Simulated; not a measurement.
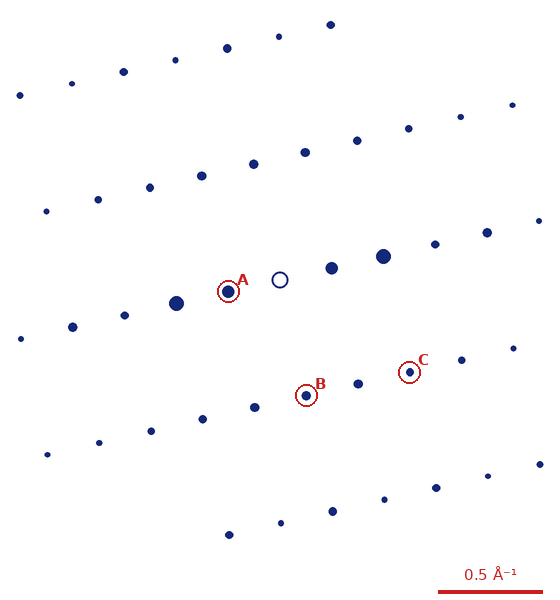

Computed electron diffraction pattern, 200 kV, single scattering only, B = 0.5 Å². The zone axis points towards the electron source and the pattern is seen from the source side.

NaNbO3, space group Pm-3m (No. 221), a = 3.906 Å. Structure: the input geometry of an electronic-structure calculation (not necessarily at equilibrium).

Spot A is indexed 0 0 -1 and spot B -1 2 0.

Q: Give hkl for C.

A: C = −2A + B = -1 2 2 (d = 1.302 Å).

Q: Find the zone axis.

A: The cross product of A and B is parallel to [210]; every spot obeys hu + kv + lw = 0.

The calculation behind this (5 atoms in its input) needed 5.8 s of wall time on 2 threads (processor not recorded). The program was a development build.
